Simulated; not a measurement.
# CdHg₂Te₄: a changed input and its effect

System: CdHg₂Te₄ (P-4m2, 7 atoms in the cell).
Method of the first run: DFT PBE, scalar-relativistic, plane waves, PAW, PAW set soft_1, no spin polarisation.

The structure derives from a Materials Project entry. Text and figures count atoms from 1; the logs count them from 0 in places.

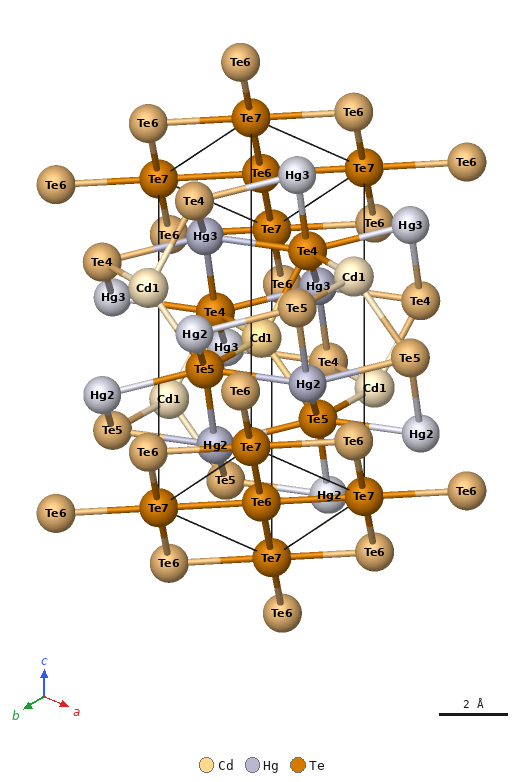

**Figure 1.** The input geometry (ball-and-stick view of the cell of the calculation, seen at an oblique angle; neighbours outside the cell are drawn fainter; atoms are numbered from 1 in the order of the input). An atom can appear more than once, as a periodic image.

Input, the first run:
```yaml
crystal:
  lattice:
    - [4.3361482931, 0.0, 0.0]
    - [0.0, 4.3361482931, 0.0]
    - [0.0, 0.0, 11.6083473941]
  atoms:
    - { symbol: Cd, position: [0.5, 0.5, 0.5] }
    - { symbol: Hg, position: [0.5, 0.0, 0.2671944108] }
    - { symbol: Hg, position: [0.0, 0.5, 0.7328055892] }
    - { symbol: Te, position: [0.5, 0.0, 0.671361165] }
    - { symbol: Te, position: [0.0, 0.5, 0.328638835] }
    - { symbol: Te, position: [0.5, 0.5, 0.0] }
    - { symbol: Te, position: [0.0, 0.0, 0.0] }
basis:
  ecutwfc: 420
kpoints:
  mp_grid: { grid: [10, 10, 4] }
hamiltonian:
  xc: pbe
  pseudopotentials: { kind: paw, paw: { folder: soft_1 } }
scf:
  occupations: { method: gaussian, width: 0.15 }
output:
  forces: true
  stress: true
  eigenvalues: true
  write_density: true
  write_potential: true
  elf: true
  volumetric_format: npy
```

Command:
```bash
dft run input.yaml --threads 2 --pin off --max-ram 4096MiB --backend cpu --events-out ev --progress --plain --runs-dir out
```

Hardware: 2 threads of Arm Neoverse N1, 98 GiB of memory available, shared host.

Output, shortened to warnings, some set-up lines, iterations and results (the first run):
```
Basis set: ecut = 420 eV, 4271 PW (Γ), exchange–correlation on 60×60×160 points (8 copies of the dense FFT grid, shifted against one another)
Symmetry: 8 space group operations
k-points: 63 of 400 (time reversal used)
Initial density: superposition of atomic densities (chi_scale 0.1, normalization cell, long waves kept (reshape's long-wave potential 0.86 eV rms))
[...]
SCF iter   1: F=—  HF=-63808.811253 eV  |F-HF|=—  |Δ(HF+E_count)|=         —  Δρ=3.32e-2  dr2=3.07e1  ethr=3.10e-3  ⟨swp⟩=8.6  Hψ=20162  notcnv=0  defer=29
SCF iter   2: F=—  HF=-63806.791177 eV  |F-HF|=—  |Δ(HF+E_count)|=    2.02e0  Δρ=3.00e-2  dr2=3.92e0  ethr=3.10e-3  ⟨swp⟩=3.7  Hψ=10180  notcnv=0  defer=372
SCF iter   3: F=—  HF=-63805.968236 eV  |F-HF|=—  |Δ(HF+E_count)|=   8.23e-1  Δρ=9.23e-3  dr2=4.84e-1  ethr=3.10e-3  ⟨swp⟩=3.1  Hψ=10024  notcnv=0  defer=372
SCF iter   4: F=—  HF=-63805.891179 eV  |F-HF|=—  |Δ(HF+E_count)|=   7.71e-2  Δρ=1.57e-3  dr2=3.15e-2  ethr=3.91e-4  ⟨swp⟩=2.0  Hψ=6495  notcnv=0  defer=373
SCF iter   5: F=—  HF=-63805.888046 eV  |F-HF|=—  |Δ(HF+E_count)|=   3.13e-3  Δρ=6.62e-4  dr2=1.21e-3  ethr=2.54e-5  ⟨swp⟩=2.5  Hψ=7591  notcnv=0  defer=372
SCF iter   6: F=—  HF=-63805.887763 eV  |F-HF|=—  |Δ(HF+E_count)|=   2.83e-4  Δρ=1.63e-4  dr2=8.96e-5  ethr=9.76e-7  ⟨swp⟩=2.0  Hψ=8101  notcnv=0  defer=372
SCF iter   7: F=—  HF=-63805.887739 eV  |F-HF|=—  |Δ(HF+E_count)|=   2.31e-5  Δρ=7.26e-5  dr2=1.89e-5  ethr=7.22e-8  ⟨swp⟩=2.0  Hψ=6244  notcnv=0  defer=372
SCF iter   8: F=—  HF=-63805.887736 eV  |F-HF|=—  |Δ(HF+E_count)|=   3.19e-6  Δρ=2.06e-5  dr2=1.15e-6  ethr=1.52e-8  ⟨swp⟩=2.0  Hψ=8078  notcnv=0  defer=372
SCF iter   9: F=—  HF=-63805.887736 eV  |F-HF|=—  |Δ(HF+E_count)|=   6.61e-8  Δρ=6.44e-6  dr2=1.09e-7  ethr=9.30e-10  ⟨swp⟩=2.0  Hψ=6268  notcnv=0  defer=372
SCF iter  10: F=-63805.887736 eV  HF=-63805.887736 eV  |F-HF|=5.09e-11  |Δ(HF+E_count)|=   2.00e-8  Δρ=1.66e-6  dr2=6.70e-9  ethr=8.06e-11  ⟨swp⟩=18.9  Hψ=38063  notcnv=0
SCF 1 converged in 10 iterations: F = -63805.887736 eV  dr2 = 6.70e-9
SCF converged after 10 iterations
Free energy (F): -63805.887736 eV
Harris-Foulkes:  -63805.887736 eV  (|F-HF|=5.09e-11)
Internal energy: -63805.851170 eV  (E = F + TS)
E sigma→0 (E₀):  -63805.869453 eV
Entropy (-TS):   -0.036567 eV (-5.224 meV/atom)
Fermi energy:    9.538883 eV
--- Per-component energies (eV) ---
  E_band       = -2447.437828
  E_kinetic    = 2276.510307
  E_local      = -16394.493596  (includes V_loc(G=0)·N_el)
  E_nonlocal   = 545.938099
  E_hartree    = 7634.985206
  E_xc         = -1065.384712
  E_vxc        = -1100.249972  (∫ρ·V_xc dr)
  E_paw        = -42694.135585  (= ΣΔE_a)
  E_vpaw       = -3045.113649  (= ΣTr[D̂ρ^β])
  E_aug_tail   = 0.001657  (compensation charges beyond the density's cutoff)
  E_ewald      = -14109.272545
  E_smearing   = -0.036567  (= −TS)
  E_closure    = 0.000000  (closes the sum)
  Σ components = -63805.887736   (vs F -63805.887736, Δ=0.00e0)
--- Forces (eV/Å), atoms counted from 1 ---
  atom   1  Cd    -0.00000000     0.00000000     0.00000000
  atom   2  Hg     0.00000000     0.00000000     0.01654196
  atom   3  Hg    -0.00000000     0.00000000    -0.01654196
  atom   4  Te    -0.00000000     0.00000000    -0.01176382
  atom   5  Te     0.00000000     0.00000000     0.01176382
  atom   6  Te    -0.00000000     0.00000000     0.00000000
  atom   7  Te     0.00000000     0.00000000     0.00000000
  max |Σ_I F_I| component: 2.08e-17 eV/Å
--- Stress (GPa, compression-positive) ---
        0.119914       0.000000      -0.000000
        0.000000       0.119914       0.000000
       -0.000000       0.000000       0.180997
  P = ⅓ Tr σ = 0.1403 GPa (1.403 kbar)
```

For the second run the input was changed thus:
```diff
-basis:
-  ecutwfc: 420
+  dispersion: d3bj
-  write_density: true
-  write_potential: true
-  elf: true
-  volumetric_format: npy
```

Predict how the results change.

The total energies belong to different models, so their difference says nothing on which is more stable or more accurate. The pressure goes from 0.14 to −2.00 GPa. The number of SCF iterations is the same. On the same kind of shared host the second run took about 0.69 times as long.

Output, shortened to warnings, some set-up lines, iterations and results (the second run):
```
Basis set: ecut = 420 eV, 4271 PW (Γ), exchange–correlation on 60×60×160 points (8 copies of the dense FFT grid, shifted against one another)
Symmetry: 8 space group operations
k-points: 63 of 400 (time reversal used)
Initial density: superposition of atomic densities (chi_scale 0.1, normalization cell, long waves kept (reshape's long-wave potential 0.86 eV rms))
[...]
SCF iter   1: F=—  HF=-63811.620587 eV  |F-HF|=—  |Δ(HF+E_count)|=         —  Δρ=3.32e-2  dr2=3.07e1  ethr=3.10e-3  ⟨swp⟩=8.6  Hψ=20162  notcnv=0  defer=29
SCF iter   2: F=—  HF=-63809.600511 eV  |F-HF|=—  |Δ(HF+E_count)|=    2.02e0  Δρ=3.00e-2  dr2=3.92e0  ethr=3.10e-3  ⟨swp⟩=3.7  Hψ=10180  notcnv=0  defer=372
SCF iter   3: F=—  HF=-63808.777570 eV  |F-HF|=—  |Δ(HF+E_count)|=   8.23e-1  Δρ=9.23e-3  dr2=4.84e-1  ethr=3.10e-3  ⟨swp⟩=3.1  Hψ=10024  notcnv=0  defer=372
SCF iter   4: F=—  HF=-63808.700513 eV  |F-HF|=—  |Δ(HF+E_count)|=   7.71e-2  Δρ=1.57e-3  dr2=3.15e-2  ethr=3.91e-4  ⟨swp⟩=2.0  Hψ=6495  notcnv=0  defer=373
SCF iter   5: F=—  HF=-63808.697380 eV  |F-HF|=—  |Δ(HF+E_count)|=   3.13e-3  Δρ=6.62e-4  dr2=1.21e-3  ethr=2.54e-5  ⟨swp⟩=2.5  Hψ=7591  notcnv=0  defer=372
SCF iter   6: F=—  HF=-63808.697097 eV  |F-HF|=—  |Δ(HF+E_count)|=   2.83e-4  Δρ=1.63e-4  dr2=8.96e-5  ethr=9.76e-7  ⟨swp⟩=2.0  Hψ=8101  notcnv=0  defer=372
SCF iter   7: F=—  HF=-63808.697074 eV  |F-HF|=—  |Δ(HF+E_count)|=   2.31e-5  Δρ=7.26e-5  dr2=1.89e-5  ethr=7.22e-8  ⟨swp⟩=2.0  Hψ=6244  notcnv=0  defer=372
SCF iter   8: F=—  HF=-63808.697071 eV  |F-HF|=—  |Δ(HF+E_count)|=   3.19e-6  Δρ=2.06e-5  dr2=1.15e-6  ethr=1.52e-8  ⟨swp⟩=2.0  Hψ=8078  notcnv=0  defer=372
SCF iter   9: F=—  HF=-63808.697070 eV  |F-HF|=—  |Δ(HF+E_count)|=   6.61e-8  Δρ=6.44e-6  dr2=1.09e-7  ethr=9.30e-10  ⟨swp⟩=2.0  Hψ=6268  notcnv=0  defer=372
SCF iter  10: F=-63808.697070 eV  HF=-63808.697070 eV  |F-HF|=2.91e-11  |Δ(HF+E_count)|=   1.99e-8  Δρ=1.66e-6  dr2=6.71e-9  ethr=8.06e-11  ⟨swp⟩=14.5  Hψ=25539  notcnv=0
SCF 1 converged in 10 iterations: F = -63808.697070 eV  dr2 = 6.71e-9
SCF converged after 10 iterations
Free energy (F): -63808.697070 eV
Harris-Foulkes:  -63808.697070 eV  (|F-HF|=2.91e-11)
Internal energy: -63808.660504 eV  (E = F + TS)
E sigma→0 (E₀):  -63808.678787 eV
Entropy (-TS):   -0.036567 eV (-5.224 meV/atom)
Fermi energy:    9.538883 eV
--- Per-component energies (eV) ---
  E_band       = -2447.437828
  E_kinetic    = 2276.510309
  E_local      = -16394.493600  (includes V_loc(G=0)·N_el)
  E_nonlocal   = 545.938099
  E_hartree    = 7634.985208
  E_xc         = -1065.384712
  E_vxc        = -1100.249973  (∫ρ·V_xc dr)
  E_paw        = -42694.135586  (= ΣΔE_a)
  E_vpaw       = -3045.113649  (= ΣTr[D̂ρ^β])
  E_aug_tail   = 0.001657  (compensation charges beyond the density's cutoff)
  E_ewald      = -14109.272545
  E_disp       = -2.809334  (pairwise vdW)
  E_smearing   = -0.036567  (= −TS)
  E_closure    = -0.000000  (closes the sum)
  Σ components = -63808.697070   (vs F -63808.697070, Δ=0.00e0)
--- Forces (eV/Å), atoms counted from 1 ---
  atom   1  Cd     0.00000000     0.00000000     0.00000000
  atom   2  Hg     0.00000000     0.00000000     0.00866997
  atom   3  Hg    -0.00000000     0.00000000    -0.00866997
  atom   4  Te    -0.00000000     0.00000000    -0.01082614
  atom   5  Te     0.00000000     0.00000000     0.01082614
  atom   6  Te    -0.00000000     0.00000000     0.00000000
  atom   7  Te     0.00000000     0.00000000     0.00000000
  max |Σ_I F_I| component: 2.08e-17 eV/Å
--- Stress (GPa, compression-positive) ---
       -1.984004       0.000000      -0.000000
        0.000000      -1.984004       0.000000
       -0.000000       0.000000      -2.021855
  P = ⅓ Tr σ = -1.9966 GPa (-19.966 kbar)
```

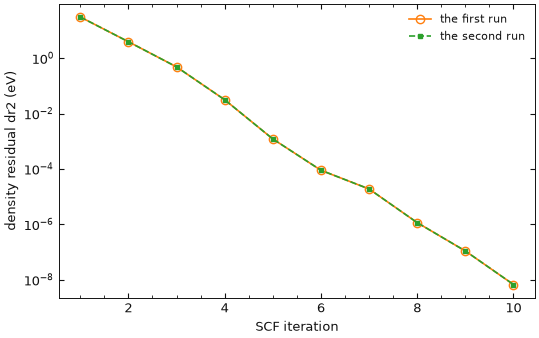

**Figure 2.** Convergence of the two runs: density residual dr2 against the SCF iteration. The first run takes 10 iterations in all, and the second run takes 10.

The two runs side by side:

```csv
quantity,the first run,the second run
outcome,converged,converged
free energy per atom (eV),−9115.1268,−9115.5282
"energy per atom, smearing taken to zero (eV)",−9115.1242,−9115.5255
gap on the mesh (eV),0.00,0.00
pressure (GPa),0.14,−2.00
largest force (eV/Å),0.017,0.011
SCF iterations,10,10
irreducible k-points,63,63
plane waves at Γ,4271,4271
wall time (shared host),2.2 min,91 s
```

For both runs: Spin–orbit coupling is left out, which matters for Hg.
